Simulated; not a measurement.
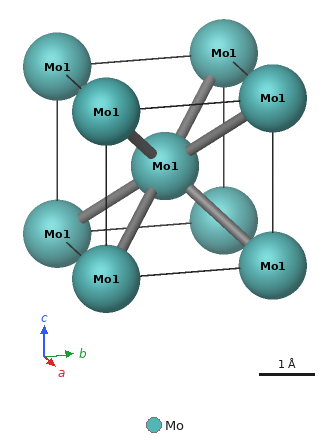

Fig. 1: The structure as given in the input (ball-and-stick view of the cell 2 times as large as that of the calculation, set on its symmetry axes, seen slightly off an axis; atoms are numbered from 1 in the order of the input).

## Two runs on Mo

System: Mo (1 atom in the cell).
Method of the first run: DFT PBE, scalar-relativistic, plane waves, PAW, no spin polarisation.

The structure was made by swapping elements on the sites of another compound; it need not be a known phase. Text and figures count atoms from 1; the logs count them from 0 in places.

## Input, the first run
```yaml
crystal:
  lattice:
    - [-1.5796528974, 1.5796528974, 1.5796528974]
    - [1.5796528974, -1.5796528974, 1.5796528974]
    - [1.5796528974, 1.5796528974, -1.5796528974]
  atoms:
    - { symbol: Mo, position: [0.0, 0.0, 0.0] }
basis:
  ecutwfc: 420
kpoints:
  mp_grid: { grid: [18, 18, 18] }
hamiltonian:
  xc: pbe
scf:
  occupations: { method: gaussian, width: 0.1 }
output:
  forces: true
  stress: true
  eigenvalues: true
relax:
  adjacent_minimum: "off"
  f_tol: 0.01
  max_steps: 60
  cell: { stress_tol: 0.1 }
```

Command:
```bash
dft run input.yaml --threads 1 --pin off --max-ram 2560MiB --backend cpu --events-out ev --progress --plain --runs-dir out
```

Hardware: 1 thread of Intel Xeon (Granite Rapids), 32 GiB of memory available, shared host.

## Output, shortened to warnings, some set-up lines, iterations and results (the first run)
```
Basis set: ecut = 420 eV, 321 PW (Γ), exchange–correlation on 40×40×40 points (8 copies of the dense FFT grid, shifted against one another)
Symmetry: 48 space group operations
k-points: 195 of 5832
Initial density: superposition of atomic densities (neutral atoms: chi_scale 0, normalization atom), corrected by the library's trained network
[...]
SCF iter   1: F=—  HF=-4956.021404 eV  |F-HF|=—  |Δ(HF+E_count)|=         —  Δρ=2.73e-3  dr2=6.23e-4  ethr=1.77e-3  ⟨swp⟩=5.0  Hψ=12484  notcnv=0
SCF iter   2: F=—  HF=-4956.021351 eV  |F-HF|=—  |Δ(HF+E_count)|=   5.34e-5  Δρ=1.34e-3  dr2=1.09e-4  ethr=4.45e-6  ⟨swp⟩=2.7  Hψ=4901  notcnv=0
SCF iter   3: F=—  HF=-4956.021365 eV  |F-HF|=—  |Δ(HF+E_count)|=   1.44e-5  Δρ=3.00e-4  dr2=9.96e-6  ethr=7.77e-7  ⟨swp⟩=2.0  Hψ=3488  notcnv=0
SCF iter   4: F=—  HF=-4956.021364 eV  |F-HF|=—  |Δ(HF+E_count)|=   1.48e-6  Δρ=5.71e-5  dr2=1.79e-7  ethr=7.12e-8  ⟨swp⟩=2.0  Hψ=2620  notcnv=0
SCF iter   5: F=-4956.021364 eV  HF=-4956.021364 eV  |F-HF|=3.57e-8  |Δ(HF+E_count)|=   1.02e-8  Δρ=2.78e-5  dr2=4.81e-8  ethr=1.28e-9  ⟨swp⟩=2.0  Hψ=3494  notcnv=0
[... 15 lines ...]
SCF iter   1: F=—  HF=-4956.021377 eV  |F-HF|=—  |Δ(HF+E_count)|=         —  Δρ=1.90e-6  dr2=8.38e-11  ethr=2.37e-8  ⟨swp⟩=3.2  Hψ=18944  notcnv=0
SCF iter   2: F=—  HF=-4956.021377 eV  |F-HF|=—  |Δ(HF+E_count)|=   2.92e-7  Δρ=7.53e-7  dr2=1.16e-11  ethr=1.00e-12  ⟨swp⟩=3.5  Hψ=10564  notcnv=0
SCF iter   3: F=-4956.021377 eV  HF=-4956.021377 eV  |F-HF|=0.00e0  |Δ(HF+E_count)|=  1.27e-11  Δρ=1.86e-7  dr2=1.23e-12  ethr=1.00e-12  ⟨swp⟩=2.9  Hψ=6773  notcnv=0
SCF 4 converged in 3 iterations: F = -4956.021377 eV  dr2 = 1.23e-12
relax step   4: F+E_penalty+E_count = -4956.02137671 eV  Δ(F+E_penalty+E_count) = -3.306e-6 eV  max|allowed force component| = 0.000e0 eV/Å  Δτ_max = 0.0000 Å  P = +0.000 GPa …
basis re-selected at this cell: Δ(F+E_penalty+E_count) = -3.306e-6 eV, ΔP = -0.000 GPa vs the last step (what re-selecting the basis moved, of the pressure what is left beyond the Pulay correction that the steps carried, after the strain that the cell walked since its last selection, with what the …
SCF converged after 3 iterations
Free energy (F): -4956.021377 eV
Harris-Foulkes:  -4956.021377 eV  (|F-HF|=0.00e0)
Internal energy: -4956.018696 eV  (E = F + TS)
E sigma→0 (E₀):  -4956.020036 eV
Entropy (-TS):   -0.002680 eV (-2.680 meV/atom)
Fermi energy:    20.885893 eV
--- Per-component energies (eV) ---
  E_band       = -58.033861
  E_kinetic    = 440.622220
  E_local      = -790.773641  (includes V_loc(G=0)·N_el)
  E_nonlocal   = 142.546949
  E_hartree    = 261.206435
  E_xc         = -183.492848
  E_vxc        = -229.014249  (∫ρ·V_xc dr)
  E_paw        = -3201.176422  (= ΣΔE_a)
  E_vpaw       = -143.828078  (= ΣTr[D̂ρ^β])
  E_aug_tail   = 0.000042  (compensation charges beyond the density's cutoff)
  E_ewald      = -1624.951431
  E_smearing   = -0.002680  (= −TS)
  E_closure    = 0.000000  (closes the sum)
  Σ components = -4956.021377   (vs F -4956.021377, Δ=0.00e0)
--- Forces (eV/Å), atoms counted from 1 ---
  atom   1  Mo     0.00000000     0.00000000     0.00000000
  max |Σ_I F_I| component: 4.68e-31 eV/Å
--- Stress (GPa, compression-positive) ---
        0.000061       0.000000      -0.000000
       -0.000000       0.000061      -0.000000
        0.000000       0.000000       0.000061
  P = ⅓ Tr σ = 0.0001 GPa (0.001 kbar)
--- Relaxed structure (3 steps of the walk, 2 accepted, 1 SCFs on fresh bases) ---
  F+E_penalty+E_count = -4956.02137671 eV   max|allowed force component| = 0.000e0 eV/Å   (the final SCF, on the basis selected at the relaxed cell)
  cell:  # Å, volume = 15.7838 Å³
    - [-1.5802194782663483, 1.5802194782663483, 1.5802194782663483]
    - [1.5802194782663483, -1.5802194782663483, 1.5802194782663483]
    - [1.5802194782663483, 1.5802194782663483, -1.5802194782663483]
  atoms:
    - { symbol: Mo, position: [0.0, 0.0, 0.0] }
```

For the second run the input was changed thus:
```diff
+  max_iter: 100
+magnetization:
+  spin_polarized: true
+  initial_magnetization: 40
```

What does this change do to the results?

The energy is the same within 0.01 meV per atom. With spin allowed, the absolute moment of the cell comes to 0.00 μB. The SCF takes 29 iterations over all geometry steps against 17. On the same kind of shared host the second run took about 5 times as long. The two runs start from different initial densities, which also moves the count.

## Output, shortened to warnings, some set-up lines, iterations and results (the second run)
```
Warning: where an SCF of this run starts from atoms to list the orders of its open shells, Mo (site 0, from 0) starts with 5.00 μB on its 4d shell and 1.00 μB on its 5s shell, in the place of the 40.00 μB that the deck gives it: its open shells can hold no more by Hund's first rule. To start from spheres of the given moment, type scf.initial_density.shell_occupations: []
WARN: the starting moments were not kept: the SCF closed with an absolute magnetisation of 7.5e-7 μB, where they sum to 40 μB in size (1 site). That is at most 0.1 of that sum. Measured as dr2_m measures the in/out step, that magnetisation stands 1.5e-13 eV from none, at or under the dr2_threshold of 1.0e-7 eV: it is no larger than a step whose dr2_m would equal this threshold. The system may …
Basis set: ecut = 420 eV, 321 PW (Γ), exchange–correlation on 40×40×40 points (8 copies of the dense FFT grid, shifted against one another)
Symmetry: 48 space group operations
k-points: 195 of 5832
Initial density: superposition of atomic densities (chi_scale 0.1, normalization cell)
[...]
SCF iter   1: F=—  HF=-4950.765765 eV  |F-HF|=—  |Δ(HF+E_count)|=         —  Δρ=1.43e-1 (↑1.43e-1 ↓1.10e-1)  dr2=9.09e-1  dr2_m=2.17e0  M=2.624 μB ∫|m|=2.624 μB  β_m=0.30  …
SCF iter   2: F=—  HF=-4951.195475 eV  |F-HF|=—  |Δ(HF+E_count)|=   4.30e-1  Δρ=1.01e-1 (↑1.01e-1 ↓8.75e-2)  dr2=1.52e-1  dr2_m=1.25e0  M=2.431 μB ∫|m|=2.431 μB  β_m=0.59  …
SCF iter   3: F=—  HF=-4956.462266 eV  |F-HF|=—  |Δ(HF+E_count)|=         —  Δρ=1.13e-1 (↑1.13e-1 ↓9.08e-2)  dr2=2.38e-1  dr2_m=1.45e0  M=0.213 μB ∫|m|=0.220 μB  β_m=1.00  …
SCF iter   4: F=—  HF=-4956.086165 eV  |F-HF|=—  |Δ(HF+E_count)|=   3.76e-1  Δρ=1.83e-2 (↑1.83e-2 ↓1.58e-2)  dr2=1.43e-1  dr2_m=5.49e-3  M=0.029 μB ∫|m|=0.036 μB  β_m=0.59  …
SCF iter   5: F=—  HF=-4956.014062 eV  |F-HF|=—  |Δ(HF+E_count)|=   7.21e-2  Δρ=5.60e-3 (↑4.42e-3 ↓5.60e-3)  dr2=1.14e-2  dr2_m=1.36e-3  M=0.016 μB ∫|m|=0.020 μB  β_m=0.53  …
[... 27 lines ...]
SCF iter   1: F=—  HF=-4956.021376 eV  |F-HF|=—  |Δ(HF+E_count)|=         —  Δρ=8.41e-7 (↑8.41e-7 ↓8.41e-7)  dr2=6.66e-11  dr2_m=5.08e-15  M=-0.000 μB ∫|m|=0.000 μB  β_m=0.65 …
SCF iter   2: F=—  HF=-4956.021377 eV  |F-HF|=—  |Δ(HF+E_count)|=   4.03e-7  Δρ=2.79e-7 (↑2.79e-7 ↓2.76e-7)  dr2=7.84e-12  dr2_m=8.60e-15  M=-0.000 μB ∫|m|=0.000 μB  β_m=0.56 …
SCF iter   3: F=-4956.021377 eV  HF=-4956.021377 eV  |F-HF|=1.82e-12  |Δ(HF+E_count)|=  3.64e-12  Δρ=7.70e-8 (↑7.70e-8 ↓7.68e-8)  dr2=4.25e-13  dr2_m=1.31e-15  M=-0.000 μB …
SCF 4 converged in 3 iterations: F = -4956.021377 eV  dr2 = 4.25e-13
relax step   4: F+E_penalty+E_count = -4956.02137669 eV  Δ(F+E_penalty+E_count) = -3.306e-6 eV  max|allowed force component| = 0.000e0 eV/Å  Δτ_max = 0.0000 Å  P = -0.001 GPa …
basis re-selected at this cell: Δ(F+E_penalty+E_count) = -3.306e-6 eV, ΔP = -0.000 GPa vs the last step (what re-selecting the basis moved, of the pressure what is left beyond the Pulay correction that the steps carried, after the strain that the cell walked since its last selection, with what the …
SCF converged after 3 iterations
Magnetization: -0.0000 μB (7.0000 up, 7.0000 down)
Absolute magnetization: 0.0000 μB (∫|ρ↑−ρ↓|, with the PAW one-centre terms)
Spin contamination: 0.0000 ħ² per cell (⟨S²⟩ above its minimum at these occupations)
Per-site moments (μB) at R_I (Å): [(-1.2098049398218064e-8, 1.1290225953137414)]
Free energy (F): -4956.021377 eV
Harris-Foulkes:  -4956.021377 eV  (|F-HF|=1.82e-12)
Internal energy: -4956.018696 eV  (E = F + TS)
E sigma→0 (E₀):  -4956.020036 eV
Entropy (-TS):   -0.002681 eV (-2.681 meV/atom)
Fermi energy:    20.885783 eV
--- Per-component energies (eV) ---
  E_band       = -58.035323
  E_kinetic    = 440.622030
  E_local      = -790.776856  (includes V_loc(G=0)·N_el)
  E_nonlocal   = 142.546929
  E_hartree    = 261.207372
  E_xc         = -183.492782
  E_vxc        = -229.014159  (∫ρ·V_xc dr)
  E_paw        = -3201.176405  (= ΣΔE_a)
  E_vpaw       = -143.828053  (= ΣTr[D̂ρ^β])
  E_aug_tail   = 0.000042  (compensation charges beyond the density's cutoff)
  E_ewald      = -1624.949027
  E_smearing   = -0.002681  (= −TS)
  E_closure    = 0.000000  (closes the sum)
  Σ components = -4956.021377   (vs F -4956.021377, Δ=0.00e0)
--- Forces (eV/Å), atoms counted from 1 ---
  atom   1  Mo     0.00000000     0.00000000    -0.00000000
  max |Σ_I F_I| component: 3.12e-31 eV/Å
--- Stress (GPa, compression-positive) ---
       -0.001099      -0.000000       0.000000
        0.000000      -0.001099      -0.000000
        0.000000       0.000000      -0.001099
  P = ⅓ Tr σ = -0.0011 GPa (-0.011 kbar)
--- Relaxed structure (3 steps of the walk, 2 accepted, 1 SCFs on fresh bases) ---
  F+E_penalty+E_count = -4956.02137669 eV   max|allowed force component| = 0.000e0 eV/Å   (the final SCF, on the basis selected at the relaxed cell)
  cell:  # Å, volume = 15.7839 Å³
    - [-1.5802218165468083, 1.5802218165468083, 1.5802218165468083]
    - [1.5802218165468083, -1.5802218165468083, 1.5802218165468083]
    - [1.5802218165468083, 1.5802218165468083, -1.5802218165468083]
  atoms:
[...]
```

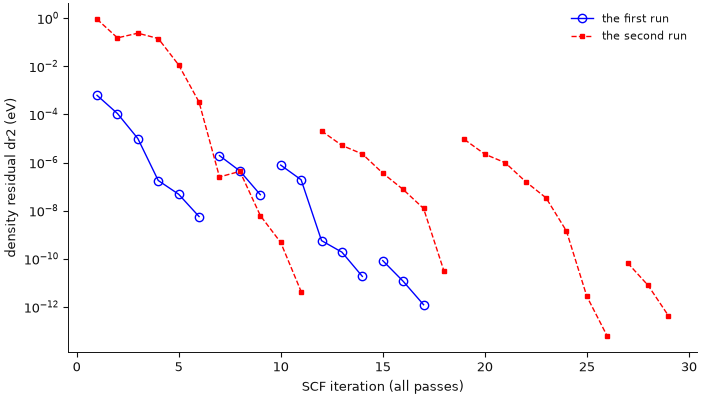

Fig. 2: Convergence of the two runs: density residual dr2 against the SCF iteration. A break in a curve parts two SCF passes. The first run takes 17 iterations in all, and the second run takes 29.

## The two runs side by side

| quantity | the first run | the second run |
| --- | --- | --- |
| outcome | converged | converged |
| free energy per atom (eV) | −4956.0214 | −4956.0214 |
| energy per atom, smearing taken to zero (eV) | −4956.0200 | −4956.0200 |
| gap on the mesh (eV) | 0.00 | 0.00 |
| pressure (GPa) | 0.00 | 0.00 |
| largest force (eV/Å) | 0.000 | 0.000 |
| SCF iterations | 17 | 29 |
| irreducible k-points | 195 | 195 |
| net moment of the cell (μB) | – | 0.00 |
| absolute moment of the cell (μB) | – | 0.00 |
| wall time (shared host) | 4.9 s | 25 s |

For the second run: The input was spoiled on purpose: a spin that needn't suit the system (`magnetization`). It hardly changed the energy here: the run converged to that of the sound run within 1 meV per atom. Warnings: starting moments were lost or changed.
